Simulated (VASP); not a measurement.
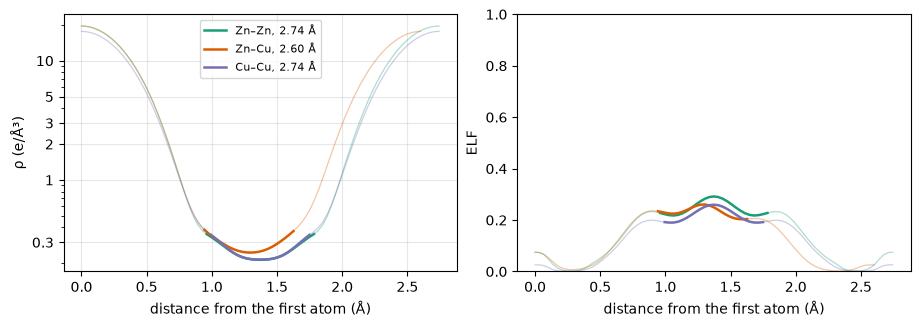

Figure. ZnCu. Valence charge density (pseudo) and ELF along straight lines between neighbouring atoms. Thin, pale parts lie inside the atomic spheres.

Space group P4/mmm; a structure from a database of computed crystals, not necessarily the ambient phase; changed on purpose from its base cell (uniaxial strain along c, a, b and atoms relaxed: +1.0 %).

The calculation used Kohn-Sham DFT of a periodic cell, PBE, VASP PAW PBE potentials, recommended (VASP 6.6.1).

The density is the valence pseudo-density of a PAW calculation; it isn't the true density close to the nuclei.

### What can be read from the curves?

Zn–Zn (2.74 Å): ρ is about 0.21 e/Å³ halfway; the ELF is about 0.30 at the midpoint: no localised pair shows between them.
Zn–Cu (2.60 Å): the density is about 0.25 e/Å³ at the midpoint; the ELF is about 0.25 at the midpoint; no localised pair shows between them.
Cu–Cu (2.74 Å): ρ is about 0.22 e/Å³ halfway; the ELF is about 0.25 at the midpoint: no shared electron pair shows on this line.

The PBE single point behind this (2 atoms in its input) took 66 s (wall time) on one MPI rank of Intel Xeon Platinum 8559C (Emerald Rapids). The command was `mpirun -np 1 vasp_std > vasp.out`. The host was shared, so the time is rough.
